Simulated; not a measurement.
## CoO: an electron-density study

Space group R-3m; the calculation finds a residual pressure of about 10 GPa at this fixed cell; spin-polarised. Net moment 3.0 μB in the 2-atom cell of the calculation; not all magnetic orders were tried. Effective Hubbard U: 3.3 eV on Co d. The cell comes from a database of computed structures, not from a measurement.

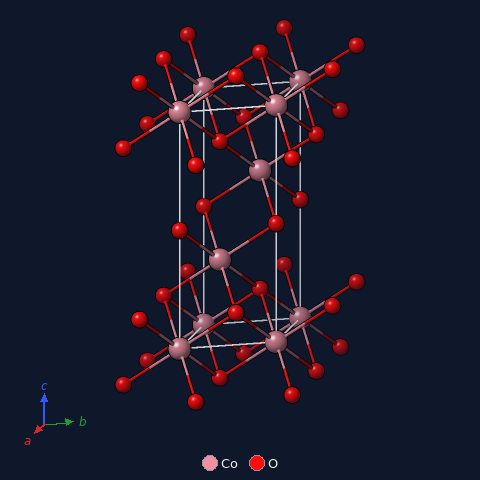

The conventional cell.

```cif
data_structure
_symmetry_space_group_name_H-M 'P 1'
_symmetry_Int_Tables_number 1
_cell_length_a 3.0109
_cell_length_b 3.0109
_cell_length_c 7.3198
_cell_angle_alpha 90.000
_cell_angle_beta 90.000
_cell_angle_gamma 120.000
_cell_volume 57.47
loop_
_atom_site_label
_atom_site_type_symbol
_atom_site_fract_x
_atom_site_fract_y
_atom_site_fract_z
_atom_site_occupancy
Co1 Co 0.00000 0.00000 0.00000 1
Co2 Co 0.66667 0.33333 0.33333 1
Co3 Co 0.33333 0.66667 0.66667 1
O1 O 0.33333 0.66667 0.16667 1
O2 O 0.00000 0.00000 0.50000 1
O3 O 0.66667 0.33333 0.83333 1
```

The calculation used DFT PBE+U, scalar-relativistic, plane waves, PAW.

Core electrons are frozen (PAW), so the maps are meaningful between the atoms, not at the nuclei.

## 1. Bonding charge

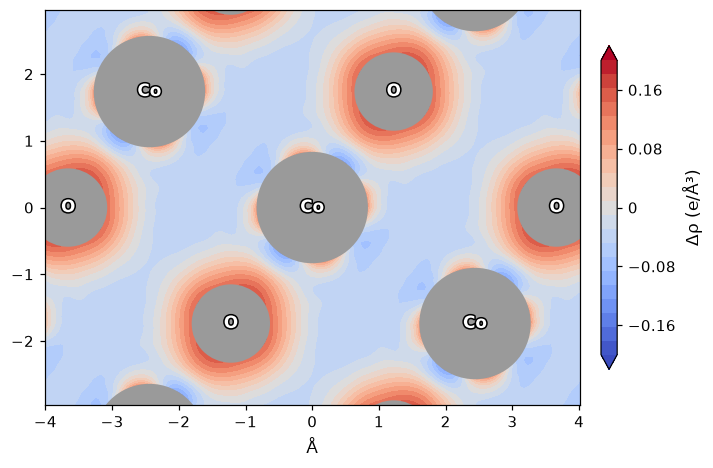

Bonding charge density, ρ(crystal) − Σ ρ(neutral atoms): a map on the (110) plane of the conventional cell, with grey discs over the atomic cores. Cores are masked to 0.8 Å (Co) and 0.6 Å (O).

Describe the bonding charge.

Answer. Co–O (2.12 Å): Δρ is −0.017 e/Å³ at the midpoint, so little or no bond charge builds up halfway.
Co–Co (3.00 Å): Δρ is −0.04 e/Å³ at the midpoint.
Over the whole cell, outside the masked cores, the largest gain lies at the edge of the masked core of O, and the largest loss lies at the edge of the masked core of Co.
The rearranged charge, half the integral of |Δρ|, is about 0.30 e an atom.
Bader charges: Co +1.30 and O −1.30 e.

## 2. Moving an atom

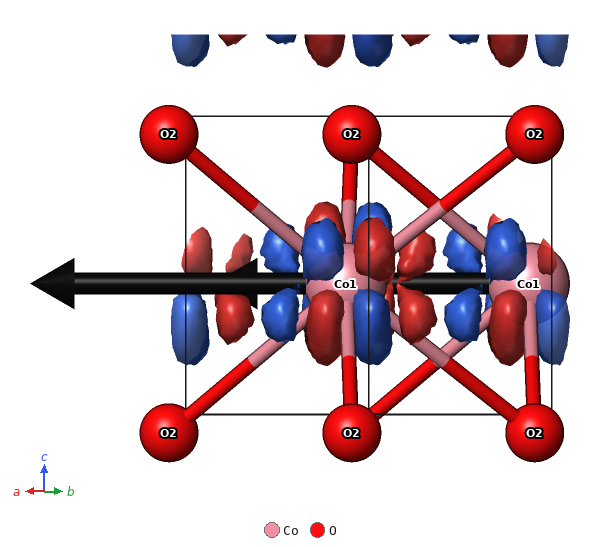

Co1 was moved by 0.05 Å along [1 −1 0] in the axes of the cell drawn (arrow, not to scale). Change of the density less the rigid motion of the neutral atom's own density: blue surfaces at +0.05 and red ones at −0.05 e/Å³, in the cell of the calculation (origin moved) seen along [110].

Describe the electronic response.

Answer. About 0.07 e is rearranged in the cell. Outside the cores the largest gain lies at the edge of the masked core of Co, and the largest loss lies there too, on other sides.

How much does the computed force on the atom change?

Answer. The force on it changes by 0.28 eV/Å along the move, against it: a stiffness of about 5.6 eV/Å² for this sublattice shift.

## 3. Change of volume

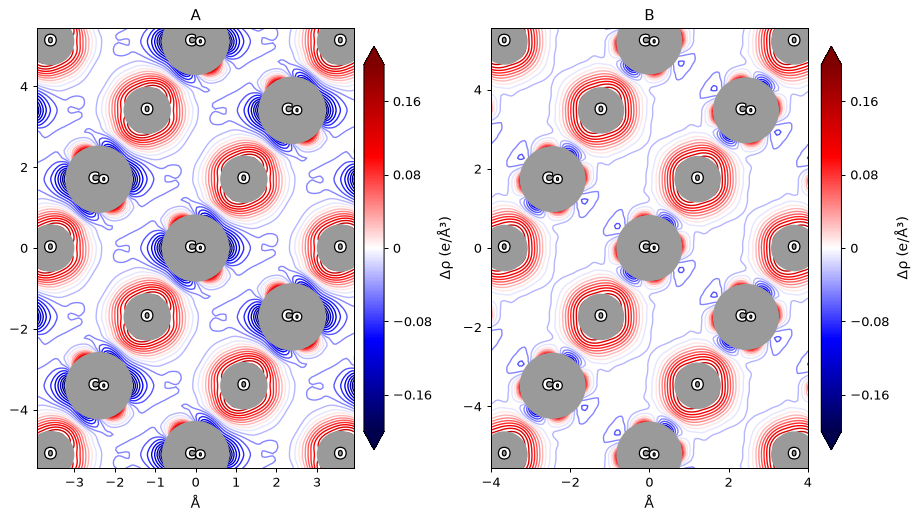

CoO: deformation density on the (110) plane of the conventional cell at two volumes, with the same fractional coordinates and one colour scale. Grey discs cover the cores. Panel A has 94 % of the volume of panel B.

What changes between the database cell and the scaled one?

Answer. The pressure is 10 GPa in B and 26 GPa in A. Bader charges in B: Co +1.30 and O −1.30 e; in A: Co +1.31 and O −1.31 e. The rearranged charge is 0.30 e an atom in B and 0.30 e in A. The net moment is 3.00 μB a cell in B and 3.00 μB in A.

## 4. Holes and electrons

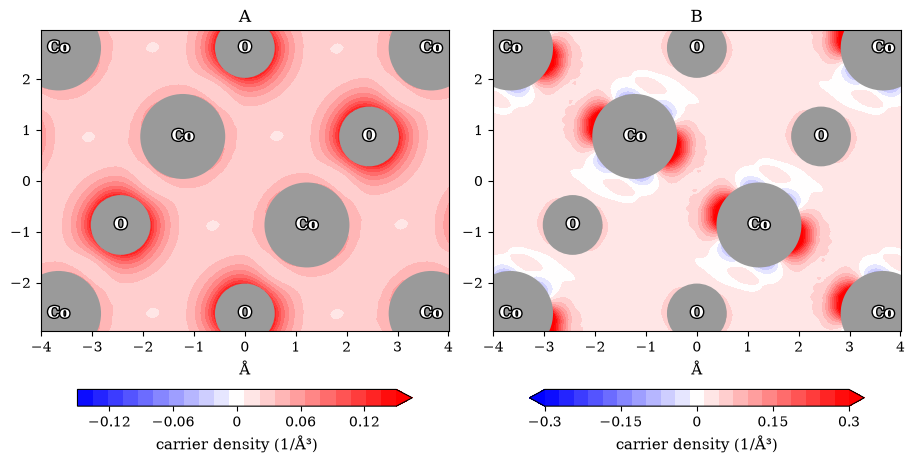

CoO, doped once with holes and once with electrons (0.2 e in the calculation's cell of 2 atoms, uniform background, atoms fixed). Each panel shows the carrier's density (positive where it sits) on the (110) plane of the conventional cell; grey discs cover the cores. Cores are masked to 0.8 Å (Co) and 0.6 Å (O). This is very heavy doping.

Which panel shows the hole and which the electron?

Answer. A is the hole: outside the cores it is densest at the edge of the masked core of O; it divides as O about 55 % and Co about 45 %. B is the electron: outside the cores it is densest at the edge of the masked core of Co; it divides as Co about 70 % and O about 30 %. Shares are sums over atomic cells sized by the Bader volumes, which fill 45 % (Co) and 55 % (O) of the cell, so only an excess over these marks a preference; they are shares of the net change, screening included, and the band-edge orbitals themselves can be more concentrated.

## 5. Putting it together

Charge passes from Co (Pauling electronegativity 1.88) to O (3.44), the direction that the scale predicts; the Bader charges fall short of whole formal charges, as they usually do. The two pressures give a mean stiffness −ΔP/Δln V of about 245 GPa over this range, with the atoms held at their fractional positions.

Run times: 3.9 min (base cell), 5.1 min (moved atom), 74 s (scaled cell), 3.4 min (hole) and 3 min (electron), on 2 threads of Intel(R) Xeon(R) Platinum 8259CL CPU @ 2.50GHz (Skylake/Cascade Lake), with other jobs on the host.
